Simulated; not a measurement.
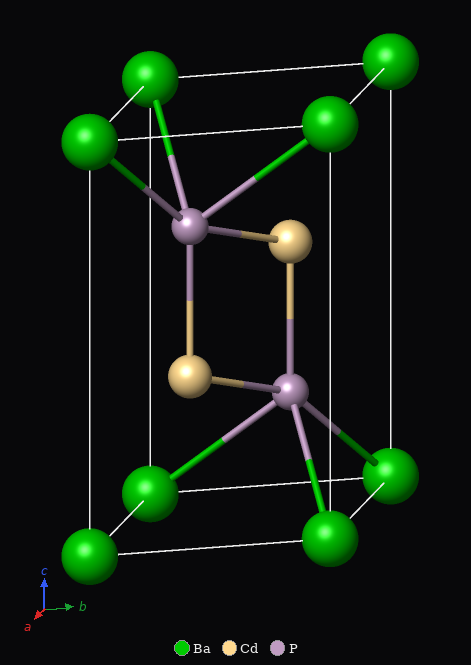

A ball-and-stick rendering, viewed slightly off an axis. Thin lines show the conventional unit cell, with boundary atoms drawn in all their periodic places.

What does the picture show?

Its composition is BaCd2P2. The symmetry is that of P-3m1 (No. 164), on a primitive hexagonal lattice. Its structure type: CaAl₂Si₂ type. The cell comprises 1 formula unit: 1 Ba, 2 Cd, 2 P. The neighbours of Ba are six P in a distorted octahedral arrangement. Cd bonds to four P in a tetrahedral arrangement. The neighbours of P are four Cd and three Ba. With all bonds counted the structure is a three-dimensional framework. Leaving out the bonds to Ba, what remains is CdP layers parallel to (001).

It derives from a structure listed in the Materials Project. Earlier steps of the study may have refined or changed the cell and positions. It went into a calculation with the program.

The revPBE single point behind this (5 atoms in its input) needed 12 s of wall time on one thread (processor not recorded). Command: `dft run input.yaml --threads 1 --pin off --max-ram 1331MiB --backend cpu --events-out ev --progress --plain --runs-dir out`. The program was a development build.
